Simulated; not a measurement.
**Li₅NbO₅: density, localisation and related maps**

Input

```
crystal:
  lattice:
    - [2.8265301443, -4.5958592236, 0.001576777]
    - [2.8265301443, 4.5958592236, 0.001576777]
    - [-2.2375482476, 0.0, 8.6603431548]
  atoms:
    - { symbol: Li, position: [0.0479322811, 0.7010144538, 0.4398605493] }
    - { symbol: Li, position: [0.7733823324, 0.5455153771, 0.0432150868] }
    - { symbol: Li, position: [0.3315930403, 0.6684069597, 0.25] }
    - { symbol: Li, position: [0.7010144538, 0.0479322811, 0.9398605493] }
    - { symbol: Li, position: [0.5455153771, 0.7733823324, 0.5432150868] }
    - { symbol: Li, position: [0.4544846229, 0.2266176676, 0.4567849132] }
    - { symbol: Li, position: [0.2989855462, 0.9520677189, 0.0601394507] }
    - { symbol: Li, position: [0.6684069597, 0.3315930403, 0.75] }
    - { symbol: Li, position: [0.2266176676, 0.4544846229, 0.9567849132] }
    - { symbol: Li, position: [0.9520677189, 0.2989855462, 0.5601394507] }
    - { symbol: Nb, position: [0.9126554002, 0.0873445998, 0.25] }
    - { symbol: Nb, position: [0.0873445998, 0.9126554002, 0.75] }
    - { symbol: O, position: [0.9889288446, 0.3279792621, 0.1065367815] }
    - { symbol: O, position: [0.2016308473, 0.426071631, 0.4123062179] }
    - { symbol: O, position: [0.3279792621, 0.9889288446, 0.6065367815] }
    - { symbol: O, position: [0.426071631, 0.2016308473, 0.9123062179] }
    - { symbol: O, position: [0.1150157494, 0.8849842506, 0.25] }
    - { symbol: O, position: [0.8849842506, 0.1150157494, 0.75] }
    - { symbol: O, position: [0.573928369, 0.7983691527, 0.0876937821] }
    - { symbol: O, position: [0.6720207379, 0.0110711554, 0.3934632185] }
    - { symbol: O, position: [0.7983691527, 0.573928369, 0.5876937821] }
    - { symbol: O, position: [0.0110711554, 0.6720207379, 0.8934632185] }
basis:
  ecutwfc: 420
kpoints:
  mp_grid: { grid: [6, 6, 4] }
  band_path:
    path:
      - [[0.0, 0.0, 0.0], [-0.5, 0.5, 0.0], [-0.5, 0.5, 0.5], [0.0, 0.0, 0.5], [0.0, 0.0, 0.0]]
      - [[-0.5, 0.0, 0.5], [0.0, 0.0, 0.0], [-0.5, 0.0, 0.0]]
    npoints: 10
hamiltonian:
  xc: pbesol
scf:
  occupations: { method: gaussian, width: 0.02 }
  n_extra_bands: 55
output:
  forces: true
  stress: true
  eigenvalues: true
  populations: true
  dos: { projected: true, de: 0.02, nscf_kmesh: { grid: [9, 9, 6] } }
  bader: false
  write_density: true
  write_potential: true
  elf: true
  volumetric_format: npy
```

Launched as:

```sh
dft run input.yaml --threads 4 --pin off --max-ram 10240MiB --backend cpu --events-out ev --progress --plain --runs-dir out
```

Below, planes, directions and counts refer to the conventional cell (a = 5.65 Å, b = 9.19 Å, c = 8.94 Å, α = 90.00°, β = 104.45°, γ = 90.00°).

Space group C2/c; a cell that goes back to a database of computed crystals (as listed there, or changed since), not necessarily the ambient phase.

The calculation used DFT PBEsol, scalar-relativistic, plane waves, PAW.

In a PAW calculation such maps are meaningful between the atoms, not at the nuclei.

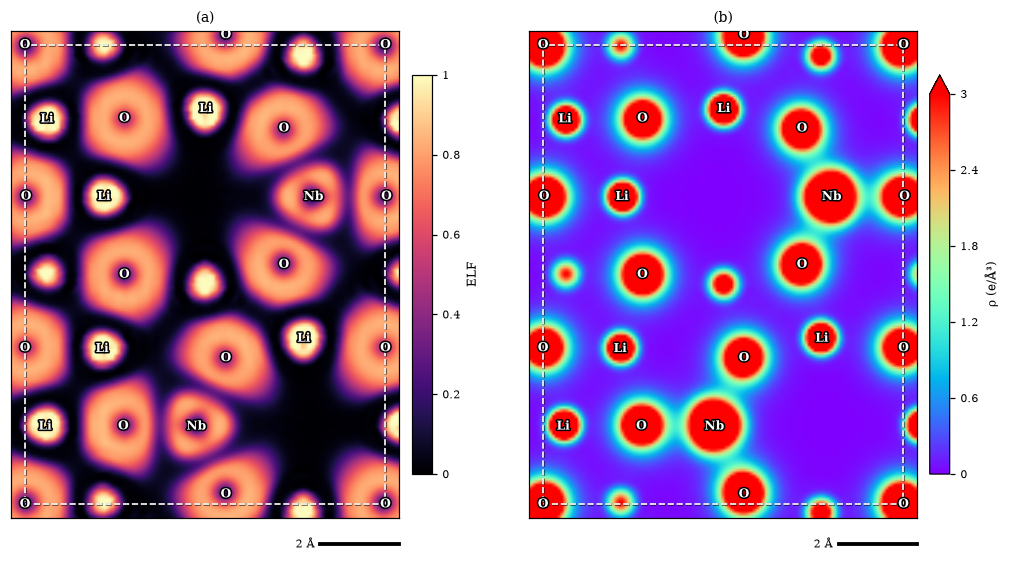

Figure 1. (a) ELF; (b) valence electron density on the (101) plane of the conventional cell.

Q: Interpret the plot.

A:
- The section cuts through Li, Nb and O sites.
- Atoms just off the plane (Li, 0.3 Å away) can leave unmarked features too.
- Nb–O (1.86 Å): the density is about 1.2 e/Å³ at the midpoint; the ELF peaks at about 0.80 in the valence shell of O, 0.6 Å from its nucleus, and drops to about 0.30 between the two atoms.
- Li–O (1.95 Å): ρ is about 0.36 e/Å³ halfway; the ELF peaks at about 0.85 in the valence shell of O, 0.6 Å from its nucleus, and falls to about 0 next to Li; an ionic contact with no shared pair.
- Li–O (1.99 Å): ρ is about 0.33 e/Å³ halfway; the ELF peaks at about 0.85 in the valence shell of O, 0.5 Å from its nucleus, and falls to about 0 next to Li; a largely ionic contact.
- Li–O (2.06 Å): the density is about 0.3 e/Å³ at the midpoint; the ELF peaks at about 0.85 in the valence shell of O, 0.6 Å from its nucleus, and falls to about 0 next to Li: an ionic contact with no shared pair.
- Li–O (2.11 Å): ρ is about 0.26 e/Å³ halfway; the ELF peaks at about 0.85 in the valence shell of O, 0.6 Å from its nucleus, and falls to about 0 next to Li; a closed-shell, largely ionic contact.
- Between the atoms the lowest density in this plane is 0.006 e/Å³.
- The features right at Li and Nb lie inside the PAW spheres, where the map follows smoothed inner orbitals and isn't to be read closely.

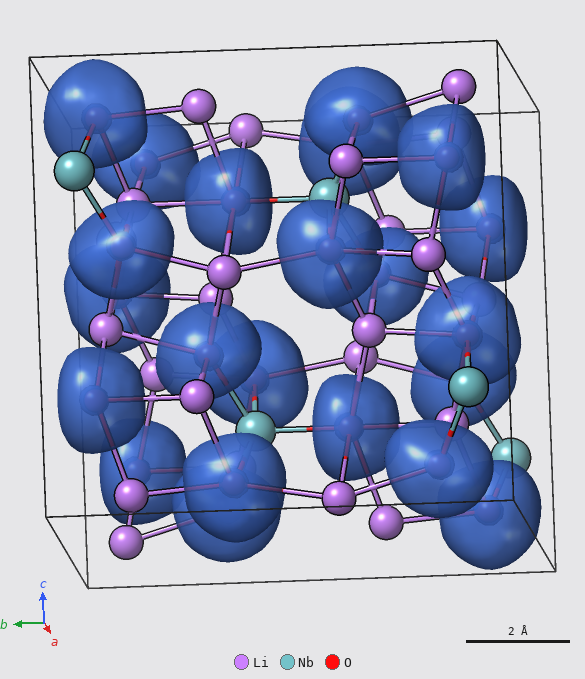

Figure 2. Isosurface of the ELF at 0.6 (blue), seen at an oblique angle. Core shells and regions of very low density are left out. Sticks mark near contacts.

Q: Where are the electrons localised?

A: At this value the surface marks out 20 regions wrapped around O (the valence shell of each), counted in one cell of 44 atoms. Regions shared between cells count once.


 Li–O (1.90 Å): the ELF peaks at about 0.85 in the valence shell of O, 0.6 Å from its nucleus, and falls to about 0.05 next to Li (an ionic contact with no shared pair).

Q: Does the calculation give a band gap?

A: It is gapped, with a Kohn–Sham gap of 4.0 eV on the k-point mesh, an upper bound to the gap of this method.

Cost: the PBEsol single point behind this (22 atoms in its input) took 45 s on 4 threads of Intel Xeon 6975P-C (Granite Rapids), with a peak memory of 2.3 GiB. The host was shared, so the time is rough. The program was a development build.
